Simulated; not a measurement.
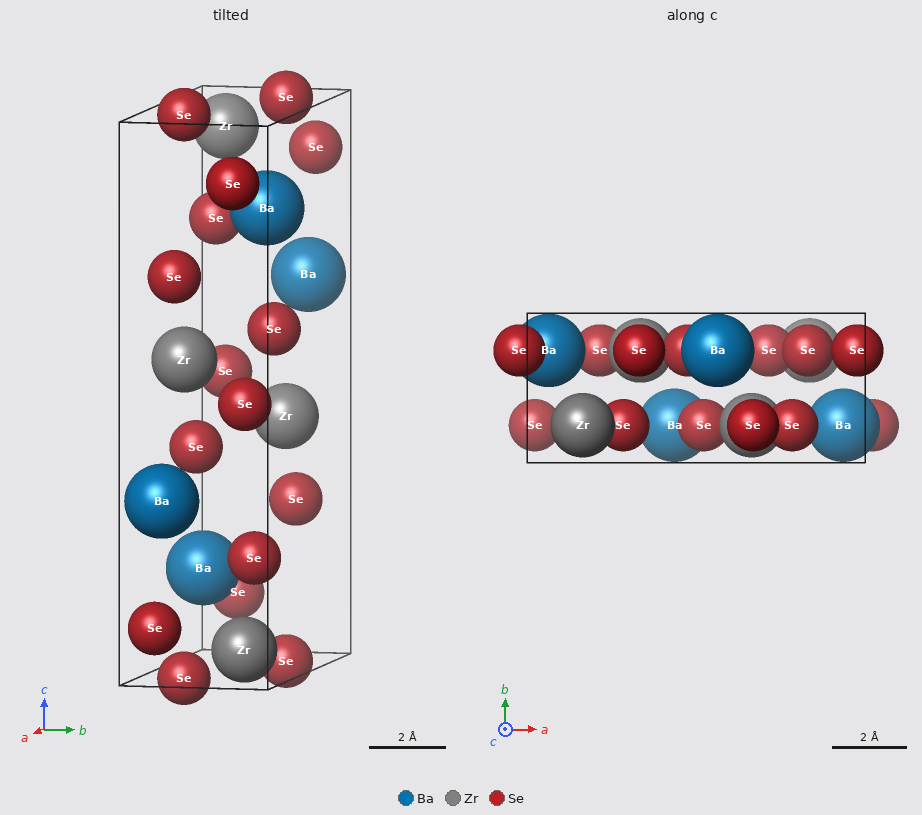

Drawn in the spheres-only manner and seen slightly off an axis and along the c axis. The frame is the conventional unit cell; atoms at its boundary are shown with their periodic copies.

BaZrSe3, space group Pnma (No. 62), a = 9.163 Å, b = 4.055 Å, c = 15.029 Å, α = 90.00°, β = 90.00°, γ = 90.00°. The model was built from a structure listed in the Materials Project. Earlier steps of the study, as a rule a relaxation of our own, may have changed the cell and positions, so they can lie some per cent off the listed ones. The program was used for an electronic-structure calculation on it.

This one geometry was computed with an electronic-structure code (DFT, plane waves, PAW) at five levels of theory: PBE, HSE06, PBE with spin-orbit coupling, r2SCAN and PBE0. It was relaxed beforehand with r2SCAN.

**How does the band gap change with the level of theory?**

PBE with spin-orbit coupling: a gap of 0.31 eV, direct; PBE: a gap of 0.37 eV, direct; r2SCAN: a gap of 0.65 eV, direct; HSE06: a gap of 1.01 eV, direct; PBE0: a gap of 1.66 eV, direct.

**Collect the results in a table.**

| level | cutoff (eV) | k-mesh of the run's cell | gap (eV) | pressure (GPa) |
| --- | --- | --- | --- | --- |
| PBE | 420 | 4×6×2 | 0.37 | 0.4 |
| HSE06 | 420 | 2×4×2 | 1.01 | -0.5 |
| PBE with spin-orbit coupling | 420 | 4×6×2 | 0.31 | 0.4 |
| r2SCAN | 500 | 4×6×2 | 0.65 | 0.0 |
| PBE0 | 420 | 2×4×2 | 1.66 | -0.5 |

Gaps are taken on the k-mesh, the band path or extra points of each run.

Run times: 5 timed runs behind this (inputs of 20 atoms) took 15 s to 4.9 min of wall time each (median 24 s), on one NVIDIA H100 GPU, with 2 threads of AMD EPYC 7R13 (Zen 3). Among them: PBE band structure, 15 s; r2SCAN single point, 16 s; PBE0 single point, 4.8 min; HSE06 single point, 4.9 min. The times give a sense of scale, and aren't a controlled comparison. The hosts were shared, so the times are rough. The program was a development build.
